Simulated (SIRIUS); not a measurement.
# Sb (Im-3m) in SIRIUS: reference runs

Aim: a first look at Sb with PBEsol, on the cell as given.

Everything below comes from runs of SIRIUS 7.12.0. Logs are shortened: lines on timing, memory, paths and dates and some standing lists are left out, and cuts for length are marked. The log counts tension as positive stress, the text compression.

### Step 1. Starting point

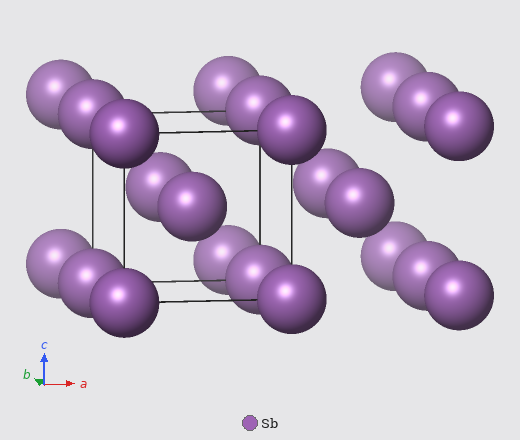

The structure, seen slightly off an axis (antimony purple).

This isn't the form of Sb at room conditions, which is rhombohedral.

### Step 2. Single point, PBEsol

The input, sirius.json:

```json
{
  "control": {
    "processing_unit": "cpu",
    "verbosity": 2,
    "num_bands_to_print": 14,
    "print_forces": true,
    "print_stress": true
  },
  "parameters": {
    "electronic_structure_method": "pseudopotential",
    "xc_functionals": ["XC_GGA_X_PBE_SOL", "XC_GGA_C_PBE_SOL"],
    "gk_cutoff": 9.0,
    "pw_cutoff": 18.0,
    "ngridk": [10, 10, 10],
    "shiftk": [0, 0, 0],
    "smearing": "fermi_dirac",
    "smearing_width": 0.0018374661,
    "num_bands": 14,
    "num_mag_dims": 0,
    "num_dft_iter": 100,
    "energy_tol": 1e-08,
    "density_tol": 1e-06
  },
  "iterative_solver": {
    "type": "davidson",
    "min_tolerance": 1e-10
  },
  "mixer": {
    "type": "anderson",
    "beta": 0.7,
    "max_history": 8
  },
  "settings": {
    "tol_ne": 1e-10,
    "pseudo_grid_cutoff": 6.5
  },
  "unit_cell": {
    "lattice_vectors": [
      [-3.536321760921, 3.536321760921, 3.536321760921],
      [3.536321760921, -3.536321760921, 3.536321760921],
      [3.536321760921, 3.536321760921, -3.536321760921]
    ],
    "atom_coordinate_units": "lattice",
    "atom_types": ["Sb"],
    "atom_files": {
      "Sb": "Sb.json"
    },
    "atoms": {
      "Sb": [
        [0.0, 0.0, 0.0]
      ]
    }
  }
}
```

Potentials or basis: PseudoDojo 0.4.1 PBEsol standard (scalar relativistic).

On the command line:

```console
upf_to_json Sb.upf
OMP_NUM_THREADS=1 sirius.scf --input=sirius.json --output=out.json --task=0
```

Log:

```text
[info] SIRIUS version : 7.12.0
[info] number of MPI ranks           : 1
[info] MPI grid                      : 1 1
[info] maximum number of OMP threads : 1
[fft] FFT context for density and potential
[fft] =====================================
[fft]   comm size                             : 1
[fft]   plane wave cutoff                     : 18
[fft]   grid size                             : 40 40 40   total : 64000
[fft]   grid limits                           : -19 20   -19 20   -19 20
[fft]   number of G-vectors within the cutoff : 8775
[fft]   local number of G-vectors             : 8775
[fft]   number of G-shells                    : 474
[fft] FFT context for coarse grid
[fft] =====================================
[fft]   comm size                             : 1
[fft]   plane wave cutoff                     : 18
[fft]   grid size                             : 40 40 40   total : 64000
[fft]   grid limits                           : -19 20   -19 20   -19 20
[fft]   number of G-vectors within the cutoff : 8775
[fft]   local number of G-vectors             : 8775
[fft]   number of G-shells                    : 474
[unit cell] lattice vectors
[unit cell]   a1 :      -3.5363217609      3.5363217609      3.5363217609
[unit cell]   a2 :       3.5363217609     -3.5363217609      3.5363217609
[unit cell]   a3 :       3.5363217609      3.5363217609     -3.5363217609
[unit cell] reciprocal lattice vectors
[unit cell]   b1 :       0.0000000000      0.8883786222      0.8883786222
[unit cell]   b2 :       0.8883786222      0.0000000000      0.8883786222
[unit cell]   b3 :       0.8883786222      0.8883786222      0.0000000000
[unit cell] unit cell volume :       176.89489988 [a.u.^3]
[unit cell] 1/sqrt(omega)    :         0.07518693
[unit cell] MT volume        :         0.00000000 ( 0.00%)
[unit cell] IT volume        :       176.89489988 (100.00%)
[unit cell] number of atom types : 1
[unit cell] type id : 0 symbol : Sb mt_radius :  14.330000 num_atoms : 1
[unit cell] total number of atoms : 1
[unit cell] number of symmetry classes : 1
[unit cell] number of PAW atoms : 0
[unit cell] atom id  type id  class id             position                      vector_field
[unit cell] ------------------------------------------------------------------------------------------
[unit cell]      0        0        0      0.00000   0.00000   0.00000      0.00000   0.00000   0.00000
[unit cell] atom id         position (Cartesian, a.u.)
[unit cell] ---------------------------------------------
[unit cell]      0       0.000000    0.000000    0.000000
[unit cell] class id : 0 atom id : 0
[unit cell] minimum bond length:     6.125089
[unit cell] total number of pseudo wave-functions: 9
[sym] space group number   : 229
[sym] international symbol : Im-3m
[sym] Hall symbol          : -I 4 2 3
[sym] space group transformation matrix :
[sym]  -0.5000  0.5000  0.5000
[sym]   0.5000 -0.5000  0.5000
[sym]   0.5000  0.5000 -0.5000
[sym] space group origin shift :
[sym]   0.0000  0.0000  0.0000
[sym] number of space group operations  : 48
[sym] number of magnetic group operations : 48
[sym] metric tensor error: 0.0000e+00
[sym] rotation matrix error: 3.3307e-16
[sym] symmetry operations
[... list of symmetry operations ...]
[atom type] label          : Sb
[atom type] --------------------------------------------------------------------------------
[atom type] symbol         : Sb
[atom type] name           :
[atom type] zn             : 15
[atom type] mass           : 0
[atom type] mt_radius      : 14.33
[atom type] num_mt_points  : 1434
[atom type] grid_origin    : 0
[atom type] grid_name      : external
[atom type] number of core electrons    : 0
[atom type] number of valence electrons : 15
[atom type] total number of radial functions : 6
[atom type] lmax of radial functions         : 2
[atom type] max. number of radial functions  : 2
[atom type] total number of basis functions  : 18
[atom type] number of aw basis functions     : 18
[atom type] number of lo basis functions     : 0
[atom type] lmax_apw                         : -1
[atom type] lmax of beta-projectors          : 2
[... 133 lines left out ...]
[find] one-electron contribution      :     -29.73881848 (Ha),     -59.47763697 (Ry)
[find] hartree contribution           :      19.36963436
[find] xc contribution                :     -22.51672391
[find] ewald contribution             :     -57.88695016
[find] PAW contribution               :       0.00000000
[find] smearing (-TS)                 :      -0.00032960
[find] SCF correction                 :      -0.00285559
[find] Total energy                   :     -90.77571379 (Ha),    -181.55142758 (Ry)
[find] Free energy (E-TS)             :     -90.77604339 (Ha),    -181.55208677 (Ry)
[find] band gap (eV)                  :       0.00000000
[find] Efermi                         :       0.45539629
[find] iteration : 1, RMS (target) : 5.5697e-03 (1.0000e-06) , energy difference (target) : -1.0258e-03 (1.0000e-08)
[find] | SCF iteration   2 out of 100|
[diagonalize] iterative solver tolerance (occupied, empty): 0.00055697 0.00055697
[diagonalize] average number of iterations: 1.89362
[... levels, occupations and energy terms ...]
[find] Total energy                   :     -90.77578422 (Ha),    -181.55156843 (Ry)
[find] Free energy (E-TS)             :     -90.77611333 (Ha),    -181.55222667 (Ry)
[find] band gap (eV)                  :       0.00000000
[find] Efermi                         :       0.45514157
[find] iteration : 2, RMS (target) : 7.5440e-04 (1.0000e-06) , energy difference (target) : -7.0424e-05 (1.0000e-08)
[find] | SCF iteration   3 out of 100|
[diagonalize] iterative solver tolerance (occupied, empty): 7.54401e-05 7.54401e-05
[diagonalize] average number of iterations: 4.85106
[find] Total energy                   :     -90.77578941 (Ha),    -181.55157882 (Ry)
[find] Free energy (E-TS)             :     -90.77611847 (Ha),    -181.55223693 (Ry)
[find] band gap (eV)                  :       0.00000000
[find] Efermi                         :       0.45511934
[find] iteration : 3, RMS (target) : 1.4787e-04 (1.0000e-06) , energy difference (target) : -5.1968e-06 (1.0000e-08)
[find] | SCF iteration   4 out of 100|
[diagonalize] iterative solver tolerance (occupied, empty): 1.4787e-05 1.4787e-05
[diagonalize] average number of iterations: 2.80851
[find] Total energy                   :     -90.77579020 (Ha),    -181.55158041 (Ry)
[... 20 lines left out ...]
[find] | SCF iteration   7 out of 100|
[diagonalize] iterative solver tolerance (occupied, empty): 6.23889e-07 6.23889e-07
[diagonalize] average number of iterations: 1.6383
[find] Total energy                   :     -90.77579040 (Ha),    -181.55158081 (Ry)
[find] Free energy (E-TS)             :     -90.77611949 (Ha),    -181.55223897 (Ry)
[find] band gap (eV)                  :       0.00000000
[find] Efermi                         :       0.45513595
[find] iteration : 7, RMS (target) : 1.0536e-06 (1.0000e-06) , energy difference (target) : -8.9153e-09 (1.0000e-08)
[find] bands are converged : true
[find] iterative solver converged : false
[find] +------------------------------+
[find] | SCF iteration   8 out of 100|
[find] +------------------------------+
[diagonalize] iterative solver tolerance (occupied, empty): 1.05358e-07 1.05358e-07
[diagonalize] average number of iterations: 3.31915
[diagonalize] Lowest band energies
[diagonalize] ik:    0   -0.616425   -0.616425   -0.616425   -0.613594   -0.613594   -0.024751    0.664322    0.664322    0.664322    0.875519    0.875519    0.875519    0.900411    0.929736
[diagonalize] ik:    1   -0.616505   -0.616270   -0.615977   -0.613689   -0.613613   -0.016857    0.607043    0.639932    0.657431    0.817117    0.825436    0.879223    0.909806    0.912958
[diagonalize] ik:    2   -0.616715   -0.615915   -0.614797   -0.613890   -0.613664    0.006695    0.498700    0.594863    0.639306    0.762569    0.778734    0.876703    0.929104    0.997141
[diagonalize] ik:    3   -0.616974   -0.615664   -0.613965   -0.613725   -0.613328    0.045162    0.389012    0.555069    0.618103    0.725963    0.745476    0.901842    0.959466    1.101690
[diagonalize] ik:    4   -0.617184   -0.615682   -0.613814   -0.613774   -0.612132    0.094905    0.294169    0.529169    0.602315    0.704811    0.725628    0.944486    1.000696    1.137813
[diagonalize] ...
[diagonalize] ik:   42   -0.615938   -0.615615   -0.613903   -0.612988   -0.611954    0.190318    0.312537    0.413751    0.455901    0.641686    0.688891    0.948938    0.978535    1.194427
[diagonalize] ik:   43   -0.616049   -0.615842   -0.613572   -0.612561   -0.612158    0.199443    0.341048    0.372746    0.462515    0.616231    0.666018    0.954125    1.093878    1.106366
[diagonalize] ik:   44   -0.616270   -0.615994   -0.612602   -0.612602   -0.612511    0.202774    0.383480    0.397451    0.397451    0.577019    0.654735    1.065222    1.085746    1.085746
[diagonalize] ik:   45   -0.616380   -0.616301   -0.612602   -0.612355   -0.612061    0.229830    0.355804    0.388923    0.407268    0.582792    0.602131    1.065787    1.100383    1.174961
[diagonalize] ik:   46   -0.616563   -0.616563   -0.612103   -0.612103   -0.612103    0.253293    0.380396    0.380396    0.380396    0.563062    0.563062    1.134288    1.200041    1.258426
[find] Charges and magnetic moments
[find] --------------------------------------------------------------------------------
[find] total charge          : 15.000000
[find] Energy
[find] --------------------------------------------------------------------------------
[find] valence_eval_sum               :      -4.84783532
[find] <rho|V^{XC}>                   :     -13.84502774
[find] <rho|E^{XC}>                   :     -22.51684753
[find] <mag|B^{XC}>                   :       0.00000000
[find] <rho|V^{H}>                    :      38.73837097
[find] one-electron contribution      :     -29.74117855 (Ha),     -59.48235709 (Ry)
[find] hartree contribution           :      19.36918548
[find] xc contribution                :     -22.51684753
[find] ewald contribution             :     -57.88695016
[find] PAW contribution               :       0.00000000
[find] smearing (-TS)                 :      -0.00032908
[find] SCF correction                 :       0.00000036
[find] Total energy                   :     -90.77579040 (Ha),    -181.55158081 (Ry)
[find] Free energy (E-TS)             :     -90.77611949 (Ha),    -181.55223897 (Ry)
[find] band gap (eV)                  :       0.00000000
[find] Efermi                         :       0.45513598
[find] iteration : 8, RMS (target) : 6.1770e-07 (1.0000e-06) , energy difference (target) : -1.3556e-09 (1.0000e-08)
[find] bands are converged : true
[find] iterative solver converged : false
[find] converged after 9 SCF iterations!
[find] Charges and magnetic moments
[find] --------------------------------------------------------------------------------
[find] total charge          : 15.000000
[find] Energy
[find] --------------------------------------------------------------------------------
[find] valence_eval_sum               :      -4.84783532
[find] <rho|V^{XC}>                   :     -13.84502774
[find] <rho|E^{XC}>                   :     -22.51684753
[find] <mag|B^{XC}>                   :       0.00000000
[find] <rho|V^{H}>                    :      38.73837097
[find] one-electron contribution      :     -29.74117855 (Ha),     -59.48235709 (Ry)
[find] hartree contribution           :      19.36918548
[find] xc contribution                :     -22.51684753
[find] ewald contribution             :     -57.88695016
[find] PAW contribution               :       0.00000000
[find] smearing (-TS)                 :      -0.00032908
[find] SCF correction                 :       0.00000036
[find] Total energy                   :     -90.77579040 (Ha),    -181.55158081 (Ry)
[find] Free energy (E-TS)             :     -90.77611949 (Ha),    -181.55223897 (Ry)
[find] band gap (eV)                  :       0.00000000
[find] Efermi                         :       0.45513598
[ground_state] === stress tensor components [kbar] ===
[ground_state] === stress_kin ===
[ground_state] -58990.402220    0.000000   -0.000000
[ground_state]     0.000000-58990.402220   -0.000000
[ground_state]    -0.000000   -0.000000-58990.402220
[ground_state] === stress_har ===
[ground_state] -10738.222469    0.000000   -0.000000
[ground_state]     0.000000-10738.222469    0.000000
[ground_state]    -0.000000    0.000000-10738.222469
[ground_state] === stress_ewald ===
[ground_state] 32092.363898   -0.000000   -0.000000
[ground_state]    -0.00000032092.363898    0.000000
[ground_state]    -0.000000    0.00000032092.363898
[ground_state] === stress_vloc ===
[ground_state]  4693.487610    0.000000    0.000000
[ground_state]     0.000000 4693.487610    0.000000
[ground_state]     0.000000    0.000000 4693.487610
[ground_state] === stress_xc ===
[ground_state] -14241.946225    0.000000    0.000000
[ground_state]     0.000000-14241.946225   -0.000000
[ground_state]     0.000000   -0.000000-14241.946225
[ground_state] === stress_core ===
[ground_state] 21988.001301    0.000000    0.000000
[ground_state]     0.00000021988.001301   -0.000000
[ground_state]     0.000000   -0.00000021988.001301
[ground_state] === stress_nonloc ===
[ground_state] 25196.608515    0.000000    0.000000
[ground_state]     0.00000025196.608515    0.000000
[ground_state]     0.000000    0.00000025196.608515
[ground_state] === stress_us_nl ===
[ground_state] 25196.608515    0.000000    0.000000
[ground_state]     0.00000025196.608515    0.000000
[ground_state]     0.000000    0.00000025196.608515
[ground_state] === stress_total ===
[ground_state]    -0.109591   -0.000000   -0.000000
[ground_state]    -0.000000   -0.109591   -0.000000
[ground_state]    -0.000000   -0.000000   -0.109591
[ground_state] ==== total Forces in Ha/bohr =====
[ground_state] atom:    0, force:       0.0000000      0.0000000      0.0000000
[... 8 lines left out ...]
[ground_state] ==== Ewald forces from ions =====
[ground_state] atom:    0, force:       0.0000000      0.0000000      0.0000000
[~DFT_ground_state] local op. applied: 13972
[~DFT_ground_state] evp. work count: 4037.35
[~DFT_ground_state] number of iterative solver steps: 1296
```

Wall time 13 s (1 thread of Intel Xeon 6975P-C (Granite Rapids), shared host); peak memory 0.21 GiB.

Results:

* Free energy: -2470.1440 eV
* Pressure: 0.0 GPa
* Band gap on the k mesh: none (metal or under the smearing width)

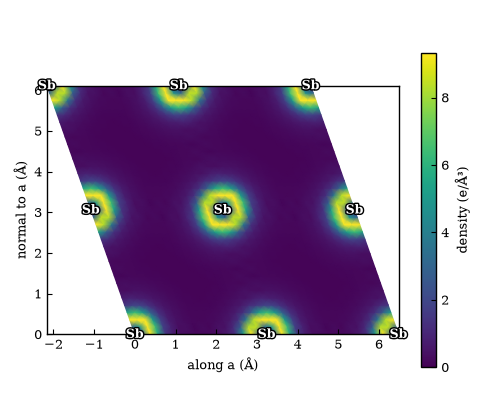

Electron density as the program wrote it (valence pseudo-density with augmentation) in the ac plane at y = 0.000 (fractional), which holds Sb.

The run has no spin-orbit coupling, so splittings on Sb are missing.
